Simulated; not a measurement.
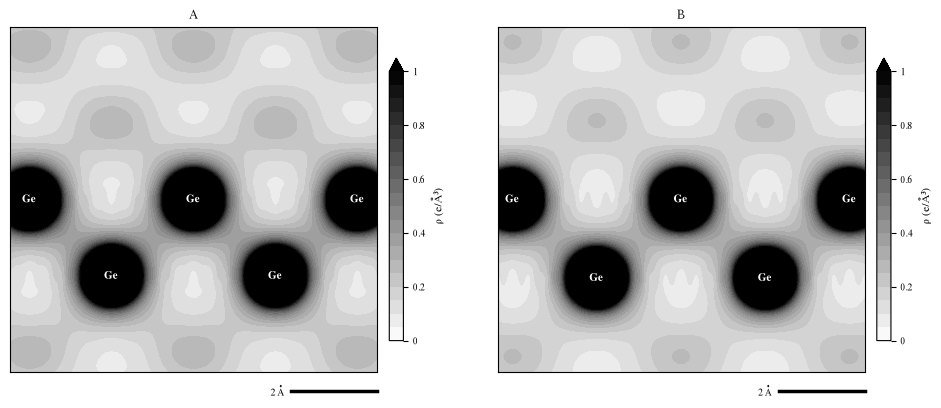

Ge. The valence pseudo-density of two cells that differ in size, on the (110) plane of each (indices in the axes of the calculation cell), at one length scale and on one colour scale; one has 17.4 and the other 18.9 Å³ an atom.

Theory: Kohn-Sham DFT of a periodic cell, PBE0, built-in PAW.

The density is the valence pseudo-density of a PAW calculation; it isn't the true density close to the nuclei.

**Which is the denser cell? Describe the effect of the change.**

Panel A is the smaller cell, by 8 % in volume. From the larger cell to the smaller, the shortest Ge–Ge contact goes from 2.69 to 2.61 Å, and the density at its midpoint from 0.34 to 0.37 e/Å³; the pressure goes from −1.8 to 6 GPa.

Time and hardware: of two timed runs behind this (PBE0 single point), the shorter needed 17 s of wall time and the longer 21 s, on one NVIDIA H100 GPU, with 2 threads of AMD EPYC 7R13 (Zen 3). Shared hosts; development build.
